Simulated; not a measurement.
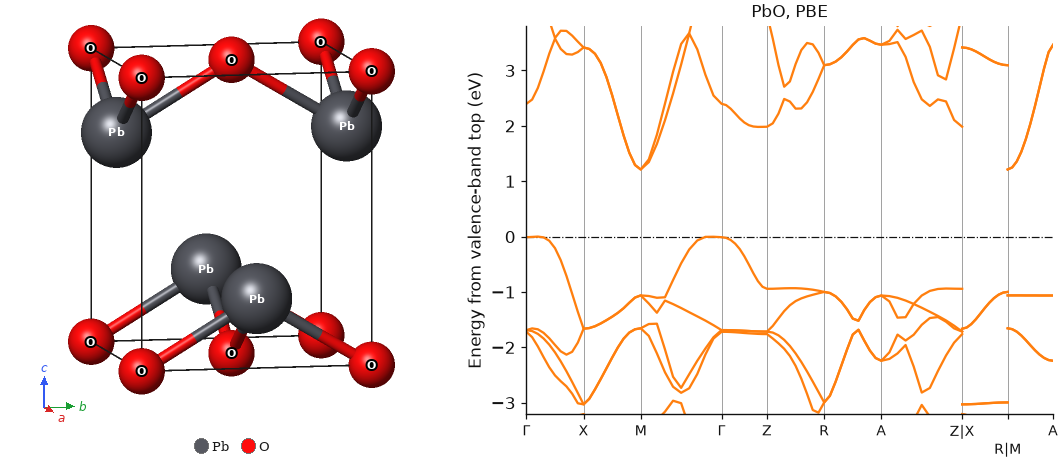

Band structure, beside the structure. Energies are counted from the top of the valence band.

Calculation on PbO, space group P4/nmm (No. 129), 4 atoms in the cell, relaxed with r2SCAN+rVV10; a = 3.980 Å, c = 5.001 Å (tetragonal axes).

PBE, built-in PAW set, no spin polarisation, no spin-orbit coupling, 6×6×6 k mesh, 420 eV cutoff, Fermi-Dirac smearing of 0.02 eV.

### Metal, semiconductor or insulator, and what is the gap?

The bands leave a gap. The gap along this path is 1.21 eV and indirect, from the valence-band top between Γ and X to the conduction-band bottom at M; the smallest direct gap is 2.27 eV, at M. At Γ the top valence band lies only 0.01 eV lower.

### How much do the top valence band and the lowest conduction band disperse along the path?

The top valence band spans 1.7 eV and the lowest conduction band 2.5 eV.

### What are the direct gaps at A, M and Z?

The direct gaps are 4.53 eV at A, 2.27 eV at M and 2.93 eV at Z.

Spin-orbit coupling is left out, which matters for Pb. The cell is at 4 GPa in this functional. The usual form of PbO is litharge (tetragonal).

Timing: the PBE band structure behind this (4 atoms in its input) needed 8.4 s on 2 threads (processor not recorded). Command: `dft run input.yaml --threads 2 --pin off --max-ram 2211MiB --backend cpu --events-out ev --progress --plain --runs-dir out`. The program was a development build.
